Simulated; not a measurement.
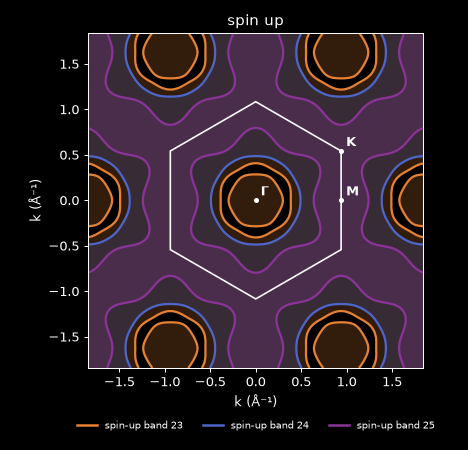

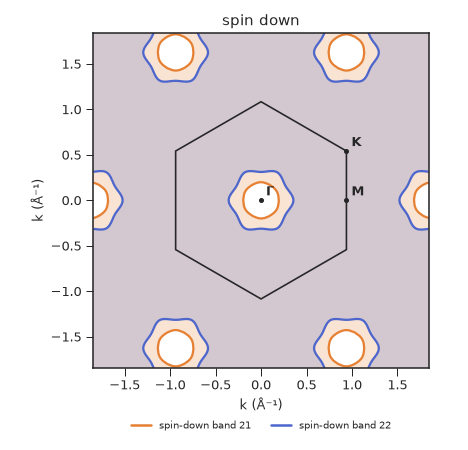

Spin-resolved Fermi surfaces of a CrTe2 monolayer (space group of the slab cell P-3m1); the net moment is 2.3 μB per cell, and spin up is the majority channel.

These are results of DFT PBE, scalar-relativistic, plane waves, PAW; levels and slopes on a dense k mesh at the converged density, not measurements. Collinear spin polarisation. k mesh for the levels: 48×48×1. The geometry was not relaxed. The cell comes from a database of computed structures, not from a measurement.

How do the two spin channels differ at the Fermi level?

Spin up has three and spin down two bands crossing, with 2.8 and 0.28 states/eV per cell, so (N↑ − N↓)/(N↑ + N↓) = 0.82.

The run ends with a net moment of 2.3 μB a cell, the order reached from its starting moments, not necessarily the lowest. Spin-orbit coupling is left out; with Te it can split, shift or remove sheets. Necks and pockets thinner than about two mesh steps aren't resolved, so separate pockets may in truth be joined.

Timing: the run behind this (3 atoms in its input) took 2.6 min of wall time on one thread of Arm Neoverse V2, with a peak memory of 1.3 GiB. Command: `dft run input.yaml --threads 1 --pin off --max-ram 3072MiB --backend cpu --events-out ev --progress --plain --runs-dir out`. The host was shared, and the program was a development build.
